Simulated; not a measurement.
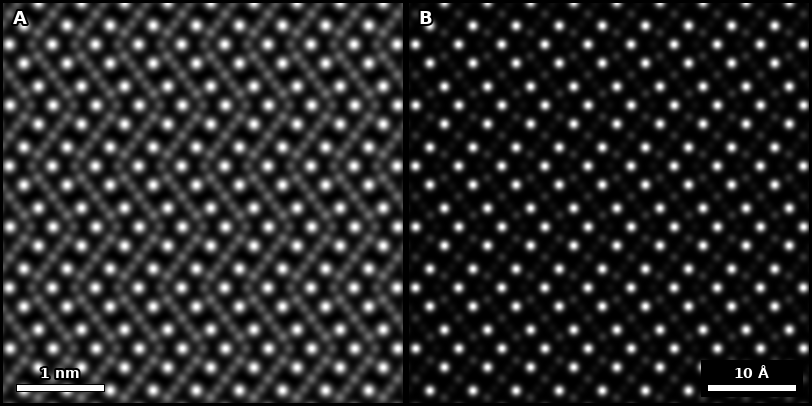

Two simulated images of the same area of BaTiO3 (C222_1, No. 20) along [100], with a probe of 0.92 Å. One is incoherent Z contrast (Z^1.7 per atom), the other the projected potential of neutral atoms blurred by the probe (iDPC-like, thin sample). Brightness is counted from the darkest point of the image. Model: the geometry relaxed with the program, DFT, r2SCAN, plane waves, PAW.

Which panel is which, and how can one tell?

B is the Z-contrast image and A the potential image. The columns of 2 O per repeat reach about 7 % of the brightest peak (1 Ba + 1 O) in B but about 34 % in A, mainly since the potential grows much more slowly with atomic number. The O columns show clearly in A alone.

Run time: the r2SCAN relaxation behind this (30 atoms in its input) took 24 s on one NVIDIA H100 GPU, with 4 threads of AMD EPYC 7R13 (Zen 3). The host was shared with other jobs. The program was a development build.
